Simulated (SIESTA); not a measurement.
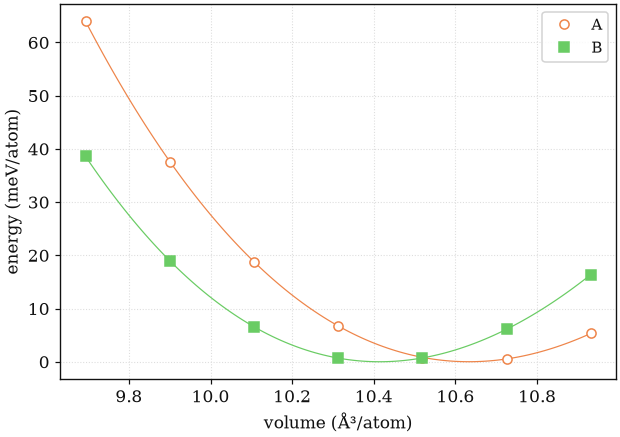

The figure compares two calculations of the energy against volume, each curve from its own zero. The first is for SiC, space group P6_3mc (No. 186).

The cell holds 8 atoms.

Computed with SIESTA 5.4.2: DFT in numerical atomic orbitals with pseudopotentials, no spin polarisation; energies at scaled volumes of the given cell, shape and fractions fixed, counted from the fit's minimum, third-order Birch-Murnaghan fit. Level: PBE with D3(BJ).

```json
{"setting": "k mesh", "value": "10×10×3"}
{"setting": "occupations", "value": "Fermi–Dirac"}
{"setting": "smearing width", "value": "0.05 eV"}
{"setting": "potentials", "value": "PseudoDojo 0.4 standard, converted to PSML, two zetas on semicore shells"}
{"setting": "program settings", "value": "basis DZP, mesh cutoff 500 Ry"}
```

In the second, the level changes from PBE with D3(BJ) to PBE.

Which of A and B is the second calculation, and what did the change do?

A. The equilibrium volume rises from 10.41 to 10.63 Å³/atom (+2.1 %) and the bulk modulus falls from 221 to 213 GPa (−3.6 %).

For PBE with D3(BJ), limits of the calculation: the atomic fractions, and in a volume scan the shape, are frozen while scaling, which makes layered, chain and framework solids too stiff.

For PBE, limits of the calculation: mulliken charges mean little with such far-reaching orbitals; the atomic fractions, and in a volume scan the shape, are frozen while scaling, which makes layered, chain and framework solids too stiff.

V0 and the bulk modulus come from third-order Birch–Murnaghan fits.

Wall-clock times with 8 atoms in the input: PBE single point (7 runs), 2.1 to 2.4 min each on one thread of Arm Neoverse V2; PBE+D3(BJ) equation of state, 7.4 min on one thread of AMD EPYC 9R45 (Zen 5); PBE equation of state, 16 min on one thread of Arm Neoverse V2. Each time covers all that its run computed. The hosts were shared with other jobs, which can slow a run.
